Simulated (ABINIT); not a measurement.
**Ni: single-point calculation (part 2 of 2)**

The same run, continued: Ni (1 atom in the cell); Kohn-Sham DFT of a periodic cell, PBE, JTH PAW PBE v2.0, spin-polarised (ABINIT 10.8.3); cutoff 1115.67 eV, 13×13×13 k-mesh, fermi-dirac of 0.05 eV, collinear spins. The structure derives from a Materials Project entry.

Geometry of the input (Å; fractional positions):
```
-1.3837  1.3837  1.3837
1.3837  -1.3837  1.3837
1.3837  1.3837  -1.3837
Ni 0.0000  0.0000  0.0000
```

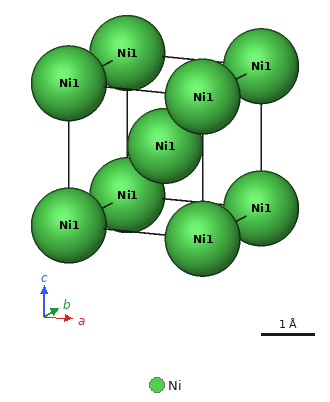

*The input geometry (spheres-only view of the cell 2 times as large as that of the calculation, set on its symmetry axes, seen slightly off an axis; atoms are numbered from 1 in the order of the input).*

**Log, continued**
```
           spinat      0.0000000000E+00  0.0000000000E+00  1.0000000000E+00
           tolvrs      1.00000000E-09
           tsmear      1.83747000E-03 Hartree
            typat      1
           useylm           1
                       outvars : Printing only first  50 k-points.
            znucl       28.00000

================================================================================

 chkinp: Checking input parameters for consistency.

================================================================================
== DATASET  1 ==================================================================

--- !DatasetInfo
iteration_state: {dtset: 1, }
dimensions: {natom: 1, nkpt: 84, mband: 14, nsppol: 2, nspinor: 1, nspden: 2, mpw: 925, }
cutoff_energies: {ecut:  41.0, pawecutdg:  63.0, }
electrons: {nelect:   1.80000000E+01, charge:   0.00000000E+00, occopt:   3.00000000E+00, tsmear:   1.83747000E-03, }
meta: {optdriver: 0, ionmov: 0, optcell: 0, iscf: 17, paral_kgb: 0, }
...

 Exchange-correlation functional for the present dataset will be:
  GGA: Perdew-Burke-Ernzerhof functional - ixc=11
  J.P.Perdew, K.Burke, M.Ernzerhof, PRL 77, 3865 (1996)

 Real(R)+Recip(G) space primitive vectors, cartesian coordinates (Bohr,Bohr^-1):
 R(1)= -2.6148433  2.6148433  2.6148433  G(1)=  0.0000000  0.1912160  0.1912160
 R(2)=  2.6148433 -2.6148433  2.6148433  G(2)=  0.1912160  0.0000000  0.1912160
 R(3)=  2.6148433  2.6148433 -2.6148433  G(3)=  0.1912160  0.1912160  0.0000000
 Unit cell volume ucvol=  7.1514974E+01 bohr^3
 Angles (23,13,12)=  1.09471221E+02  1.09471221E+02  1.09471221E+02 degrees

 Coarse grid specifications (used for wave-functions):

 getcut: wavevector=  0.0000  0.0000  0.0000  ngfft=  30  30  30
         ecut(hartree)=     41.000   => boxcut(ratio)=   2.29804

 getcut : COMMENT -
  Note that boxcut > 2.2 ; recall that boxcut=Gcut(box)/Gcut(sphere) = 2
  is sufficient for exact treatment of convolution.
  Such a large boxcut is a waste : you could raise ecut
  e.g. ecut=   54.130207 Hartrees makes boxcut=2

 Fine grid specifications (used for densities):

 getcut: wavevector=  0.0000  0.0000  0.0000  ngfft=  36  36  36
         ecut(hartree)=     63.000   => boxcut(ratio)=   2.22465

 getcut : COMMENT -
  Note that boxcut > 2.2 ; recall that boxcut=Gcut(box)/Gcut(sphere) = 2
  is sufficient for exact treatment of convolution.
  Such a large boxcut is a waste : you could raise ecut
  e.g. ecut=   77.947498 Hartrees makes boxcut=2

--- Pseudopotential description ------------------------------------------------
- pspini: atom type   1  psp file is ./Ni.GGA_PBE-JTH.xml
 Pseudopotential format is: paw10
 basis_size (lnmax)=  6 (lmn_size= 18), orbitals=   0   0   1   1   2   2
 Spheres core radius: rc_sph= 1.81432190
 Shapefunction is SIN type: shapef(r)=[sin(pi*r/rshp)/(pi*r/rshp)]**2
 Radius for shape functions =  1.60094920
 Compensation charge density is not taken into account in XC energy/potential

   3.95860501E+02                                ecore*ucvol(ha*bohr**3)
--------------------------------------------------------------------------------

================================================================================

--- !BeginCycle
iteration_state: {dtset: 1, }
solver: {iscf: 17, nstep: 100, nline: 4, wfoptalg: 10, }
tolerances: {tolvrs: 1.00E-09, }
...

     iter   Etot(hartree)      deltaE(h)  residm     nres2   difmagsph maxmagsph
 ETOT  1  -169.34451768606    -1.693E+02 1.051E+01 4.238E+01 2.460E-01 2.460E-01
 ETOT  2  -170.91907288354    -1.575E+00 2.554E-01 1.023E+02 1.687E-01 4.146E-01
 ETOT  3  -170.87075541637     4.832E-02 4.017E-02 4.457E+00 5.420E-02 4.688E-01
 ETOT  4  -170.86694343170     3.812E-03 4.861E-02 6.120E+00 1.578E-02 4.846E-01
 ETOT  5  -170.86406437716     2.879E-03 7.847E-03 2.024E-01 4.299E-02 5.276E-01
 ETOT  6  -170.86408336269    -1.899E-05 1.107E-03 1.094E-01 2.656E-02 5.542E-01
 ETOT  7  -170.86409116523    -7.803E-06 8.597E-04 8.851E-02 1.201E-02 5.662E-01
 ETOT  8  -170.86408572573     5.439E-06 3.284E-03 3.178E-03 5.252E-02 6.187E-01
 ETOT  9  -170.86408581931    -9.358E-08 6.264E-04 2.215E-03 5.574E-04 6.193E-01
 ETOT 10  -170.86408521203     6.073E-07 3.023E-03 1.882E-04 9.369E-03 6.099E-01
 ETOT 11  -170.86408548384    -2.718E-07 3.954E-04 5.257E-06 3.481E-03 6.134E-01
 ETOT 12  -170.86408547708     6.759E-09 1.591E-03 8.457E-06 8.048E-04 6.126E-01
 ETOT 13  -170.86408548749    -1.041E-08 2.373E-04 1.003E-06 8.340E-04 6.134E-01
 ETOT 14  -170.86408548814    -6.533E-10 6.342E-04 6.154E-08 2.171E-04 6.132E-01
 ETOT 15  -170.86408548820    -5.701E-11 1.885E-04 7.416E-09 6.676E-05 6.132E-01
 ETOT 16  -170.86408548820    -5.883E-12 4.353E-04 4.912E-11 1.650E-05 6.132E-01

 At SCF step   16       nres2   =  4.91E-11 < tolvrs=  1.00E-09 =>converged.

 Cartesian components of stress tensor (hartree/bohr^3)
  sigma(1 1)= -2.92663722E-04  sigma(3 2)=  0.00000000E+00
  sigma(2 2)= -2.92663722E-04  sigma(3 1)=  0.00000000E+00
  sigma(3 3)= -2.92663722E-04  sigma(2 1)=  0.00000000E+00

--- !ResultsGS
iteration_state: {dtset: 1, }
comment   : Summary of ground state results
lattice_vectors:
- [ -2.6148433,   2.6148433,   2.6148433, ]
- [  2.6148433,  -2.6148433,   2.6148433, ]
- [  2.6148433,   2.6148433,  -2.6148433, ]
lattice_lengths: [   4.52904,    4.52904,    4.52904, ]
lattice_angles: [109.471, 109.471, 109.471, ] # degrees, (23, 13, 12)
lattice_volume:   7.1514974E+01
convergence: {deltae: -5.883E-12, res2:  4.912E-11, residm:  4.353E-04, diffor: null, }
etotal    :  -1.70864085E+02
entropy   :   0.00000000E+00
fermie    :   4.34212095E-01
cartesian_stress_tensor: # hartree/bohr^3
- [ -2.92663722E-04,   0.00000000E+00,   0.00000000E+00, ]
- [  0.00000000E+00,  -2.92663722E-04,   0.00000000E+00, ]
- [  0.00000000E+00,   0.00000000E+00,  -2.92663722E-04, ]
pressure_GPa:   8.6105E+00
xred      :
- [  0.0000E+00,   0.0000E+00,   0.0000E+00, Ni]
cartesian_forces: # hartree/bohr
- [ -0.00000000E+00,  -0.00000000E+00,  -0.00000000E+00, ]
force_length_stats: {min:   0.00000000E+00, max:   0.00000000E+00, mean:   0.00000000E+00, }
...

 Integrated electronic and magnetization densities in atomic spheres:
 ------------------------------------------------------------------------------------------------------------
 Radius=ratsph(iatom), smearing ratsm=  0.0000. Diff(up-dn)=approximate z local magnetic moment.
    Atom    Radius    up_density   dn_density  Total(up+dn)  Diff(up-dn)
    1 Ni   1.81432     8.237907     7.624675     15.862582     0.613232
 ------------------------------------------------------------------------------------------------------------
  Sum:                 8.237907     7.624675     15.862582     0.613232
 Total magnetization (from the atomic spheres):                0.613232
 Total magnetization (exact up - dn):                          0.586355

================================================================================

 ----iterations are completed or convergence reached----

 Mean square residual over all n,k,spin=   33.675E-08; max=  43.532E-05
 reduced coordinates (array xred) for    1 atoms
       0.000000000000      0.000000000000      0.000000000000
 rms dE/dt=  0.0000E+00; max dE/dt=  0.0000E+00; dE/dt below (all hartree)
    1       0.000000000000      0.000000000000      0.000000000000

 cartesian coordinates (angstrom) at end:
    1      0.00000000000000     0.00000000000000     0.00000000000000

 cartesian forces (hartree/bohr) at end:
    1     -0.00000000000000    -0.00000000000000    -0.00000000000000
 frms,max,avg= 0.0000000E+00 0.0000000E+00   0.000E+00  0.000E+00  0.000E+00 h/b

 cartesian forces (eV/Angstrom) at end:
    1     -0.00000000000000    -0.00000000000000    -0.00000000000000
 frms,max,avg= 0.0000000E+00 0.0000000E+00   0.000E+00  0.000E+00  0.000E+00 e/A
 length scales=  1.889726125908  1.889726125908  1.889726125908 bohr
              =  1.000000000000  1.000000000000  1.000000000000 angstroms
 Fermi (or HOMO) energy (hartree) =   0.43421   Average Vxc (hartree)=  -0.49281
 Magnetization (Bohr magneton)=  5.86355983E-01
 Total spin up =  9.29317799E+00   Total spin down =  8.70682201E+00
 Eigenvalues (hartree) for nkpt=  84  k points, SPIN UP:
 kpt#   1, nband= 14, wtk=  0.00046, kpt=  0.0000  0.0000  0.0000 (reduced coord)
  -3.36856   -1.90750   -1.90750   -1.90750    0.09685    0.34667    0.34667    0.34667
   0.40092    0.40092    1.40996    1.40996    1.40996    1.59050
      occupation numbers for kpt#   1
   1.00000    1.00000    1.00000    1.00000    1.00000    1.00000    1.00000    1.00000
   1.00000    1.00000    0.00000    0.00000    0.00000    0.00000
 prteigrs : prtvol=0 or 1, do not print more k-points.

 Eigenvalues (hartree) for nkpt=  84  k points, SPIN DOWN:
 kpt#   1, nband= 14, wtk=  0.00046, kpt=  0.0000  0.0000  0.0000 (reduced coord)
  -3.34067   -1.88014   -1.88014   -1.88014    0.09654    0.37265    0.37265    0.37265
   0.42019    0.42019    1.40635    1.40635    1.40635    1.58875
      occupation numbers for kpt#   1
   1.00000    1.00000    1.00000    1.00000    1.00000    1.00000    1.00000    1.00000
   0.99952    0.99952    0.00000    0.00000    0.00000    0.00000
 prteigrs : prtvol=0 or 1, do not print more k-points.

--- !EnergyTerms
iteration_state     : {dtset: 1, }
comment             : Components of total free energy in Hartree
kinetic             :  2.89613152874665E+01
hartree             :  3.94626979579061E+01
xc                  : -6.67143253726849E+00
Ewald energy        : -1.12732534407288E+02
psp_core            :  5.53535128229892E+00
local_psp           : -1.19612845968234E+02
PAW spherical_terms : -5.80611168981134E+00
internal            : -1.70863560074930E+02
'-kT*entropy'       : -5.25923984115235E-04
total_energy        : -1.70864085998914E+02
total_energy_eV     : -4.64944863968297E+03
...

--- !EnergyTermsDC
iteration_state     : {dtset: 1, }
comment             : '"Double-counting" decomposition of free energy'
band_energy         : -1.45612395528436E+01
Ewald energy        : -1.12732534407288E+02
psp_core            :  5.53535128229892E+00
xc_dc               : -3.74538776282498E+01
PAW spherical_terms : -1.16512592581370E+01
internal            : -1.70863559564220E+02
'-kT*entropy'       : -5.25923984115235E-04
total_energy_dc     : -1.70864085488204E+02
total_energy_dc_eV  : -4.64944862578583E+03
...

--- !EnergyTermsWithPAWCore
iteration_state     : {dtset: 1, }
comment             : 'Components of total free energy, including PAW core contributions'
Total energy        : -1.52079163114106E+03
Total energy DC     : -1.52079163063035E+03
Total energy (eV)   : -4.13828484746348E+04
Total energy DC (eV): -4.13828484607376E+04
...

 Cartesian components of stress tensor (hartree/bohr^3)
  sigma(1 1)= -2.92663722E-04  sigma(3 2)=  0.00000000E+00
  sigma(2 2)= -2.92663722E-04  sigma(3 1)=  0.00000000E+00
  sigma(3 3)= -2.92663722E-04  sigma(2 1)=  0.00000000E+00

-Cartesian components of stress tensor (GPa)         [Pressure=  8.6105E+00 GPa]
- sigma(1 1)= -8.61046398E+00  sigma(3 2)=  0.00000000E+00
- sigma(2 2)= -8.61046398E+00  sigma(3 1)=  0.00000000E+00
- sigma(3 3)= -8.61046398E+00  sigma(2 1)=  0.00000000E+00

== END DATASET(S) ==============================================================
================================================================================

 -outvars: echo values of variables after computation  --------
            acell      1.8897261259E+00  1.8897261259E+00  1.8897261259E+00 Bohr
           etotal     -1.7086408549E+02
            fcart     -0.0000000000E+00 -0.0000000000E+00 -0.0000000000E+00
            rprim     -1.3837154700E+00  1.3837154700E+00  1.3837154700E+00
                       1.3837154700E+00 -1.3837154700E+00  1.3837154700E+00
                       1.3837154700E+00  1.3837154700E+00 -1.3837154700E+00
           strten     -2.9266372199E-04 -2.9266372199E-04 -2.9266372199E-04
                       0.0000000000E+00  0.0000000000E+00  0.0000000000E+00
 Calculation completed.
```

**Key numbers**

```tsv
quantity	value
outcome	converged
space group (tolerance 0.01 Å)	Im-3m (229)
electrons treated	18
free energy	−4649.4486 eV
Fermi energy	11.816 eV
gap on the k-point mesh	none (metallic)
net moment of the cell	0.59 μB
pressure	8.61 GPa
largest force (length of the vector)	under 0.001 eV/Å
```

The cell is under a pressure of 8.6 GPa at this level, so it is not at its volume of zero pressure.

Hardware used: one thread of Intel Xeon Platinum 8488C (Sapphire Rapids). The host was shared with other jobs.
